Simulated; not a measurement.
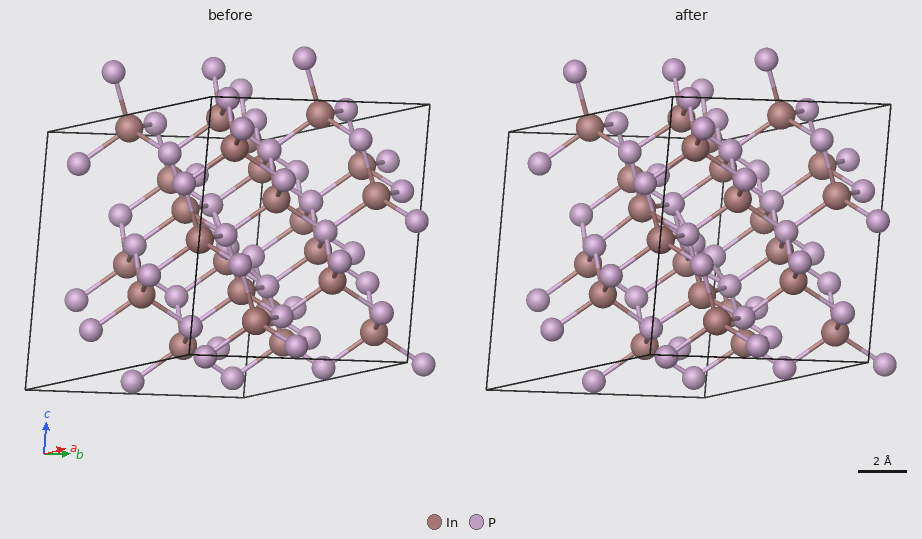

The structure of a defect cell of composition In₂₄P₂₅ before (left) and after (right) a relaxation, at one scale.

A ball-and-stick model of the cell of the calculation (origin shifted), seen from a free direction.

Case: P interstitial, charge +0, atoms relaxed at the host's cell.

Method: DFT PBE, scalar-relativistic, plane waves, PAW. Settings: plane-wave cutoff 420 eV; k-point mesh 2 × 2 × 2; occupations gaussian; smearing width 0.01 eV; mesh shifted by (0.5, 0.5, 0.5); collinear spin; atoms relaxed in a fixed cell; force threshold 0.025 eV/Å; at most 45 steps.

Q: Describe what moved and what it gained.

A: The run was cut off at its time limit before it had confirmed the relaxation, so the last structure need not be the relaxed one. A P atom moves most: 0.27 Å along [1 1 1]. By element the largest moves are P 0.27 Å, In 0.19 Å. The lattice vectors keep their values. Among the contacts that change: In–P 2.478 → 2.731 Å, In–P 2.578 → 2.719 Å, In–P 2.587 → 2.544 Å, In–P 2.578 → 2.616 Å. Bond angles that change, for instance: In–P–P 177.2° → 165.0°, P–In–P 148.9° → 139.0°, P–In–P 109.3° → 102.5°. After 4 geometry steps the energy has fallen by 0.835 eV per cell of the calculation. Largest force component: 2 eV/Å at the start, 0.051 eV/Å at the end.
